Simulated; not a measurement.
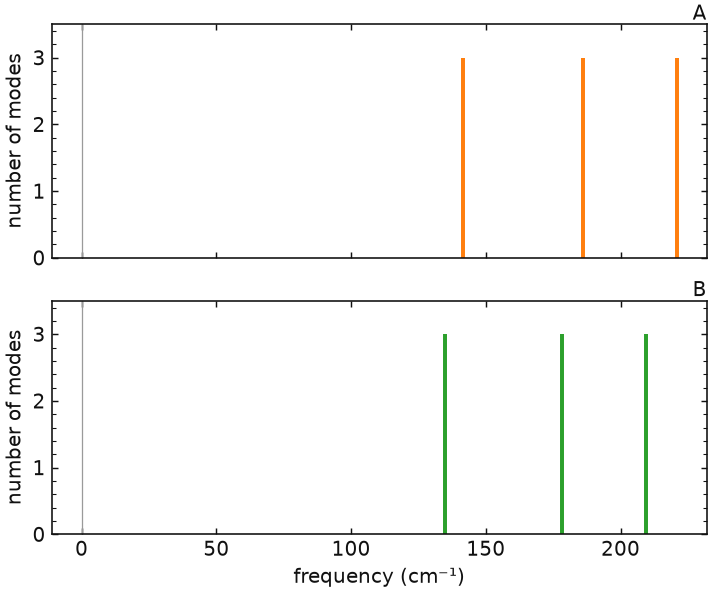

The figure compares two calculations of the zone-centre optical phonon frequencies (the three acoustic modes are left out). The first is for HfRh₃, space group Pm-3m (No. 221).

Structure:
```
CELL_PARAMETERS angstrom
3.87131 0.00000 0.00000
0.00000 3.87131 0.00000
0.00000 0.00000 3.87131
ATOMIC_POSITIONS crystal
Hf 0.00000 0.00000 0.00000
Rh 0.00000 0.50000 0.50000
Rh 0.50000 0.00000 0.50000
Rh 0.50000 0.50000 0.00000
```

Calculation: harmonic phonon frequencies at the zone centre with atoms at rest in the given cell, without the long-range term of polar modes, the three translations left out, imaginary frequencies are negative; plane waves with PAW datasets, Γ-centred k mesh. Level: PBEsol, no spin polarisation.

```csv
setting,value
wave cutoff,420 eV
k mesh,12×12×12
occupations,Fermi–Dirac
smearing width,0.15 eV
volume relative to the relaxed cell,0.98
phonon method,linear response
```

In the second, the cell is expanded by 2.0 % in volume, to 14.80 Å³/atom.

Q: Which of A and B is the second calculation, and what did the change do?

A: B. The highest mode falls from 220.9 to 209.6 cm⁻¹ (−5.1 %) and the lowest optical mode falls from 141.5 to 134.9 cm⁻¹ (−4.7 %). The shift of the highest mode amounts to a Grüneisen parameter of 2.60.

For both, limits of the calculation: metal sensitive to the k mesh.

Run times: two timed runs behind this (PBEsol phonon) needed 14 min of wall time each, on one thread of Arm Neoverse V1 or Arm Neoverse V2. Launch command: `dft run input.yaml --threads 1 --pin off --max-ram 3072MiB --backend cpu --events-out ev --progress --plain --runs-dir out`. The hosts were shared, and the program was a development build.
